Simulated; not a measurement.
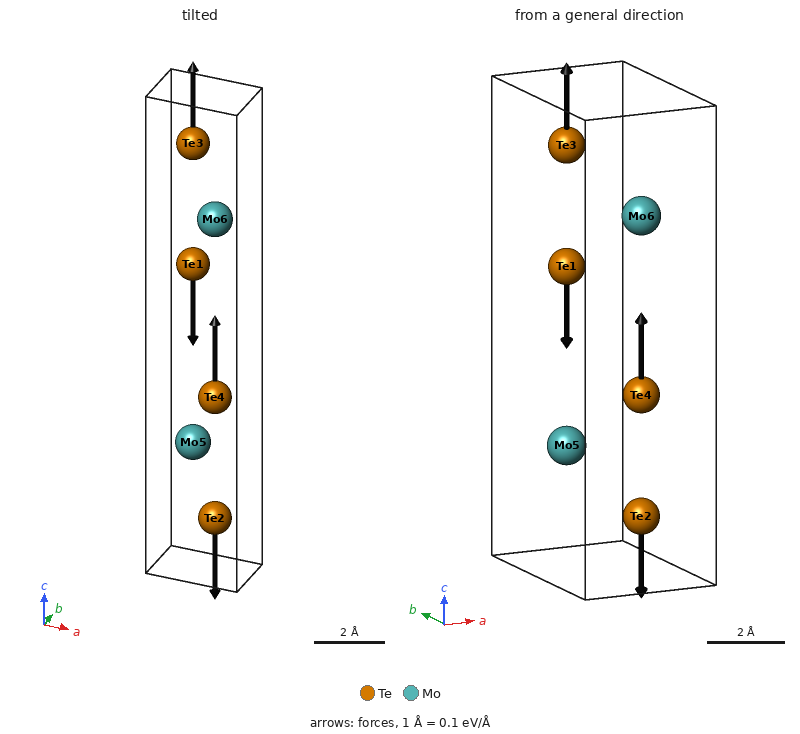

View slightly off an axis and from a general direction, drawn as a spheres-only model. Atoms at the boundary of the simulation cell (the box) are drawn once for each face, edge or corner they touch. The arrows are the computed forces on the atoms.

System: Te$_{2}$Mo. Computational set-up: unnamed code, DFT, PBE, plane waves, PAW, 420 eV cutoff, k-point mesh 12×12×2, Fermi-Dirac smearing of 0.02 eV, no spin polarisation.

Are the atoms in equilibrium?

No. The atoms still feel forces of up to about 0.2 eV/Å, above a usual threshold of 0.01 to 0.03 eV/Å.

Which atom is furthest from force balance?

All Te atoms, about 0.2 eV/Å.

Provenance: a structure based on an entry of the Crystallography Open Database. Earlier steps of the study may have refined or changed the cell and positions. The program was used for an electronic-structure calculation on it.

The PBE single point behind this (6 atoms in its input) took 4.9 s of wall time on 4 threads of Arm Neoverse V1, with a peak memory of 0.61 GiB. The host was shared, and the program was a development build.
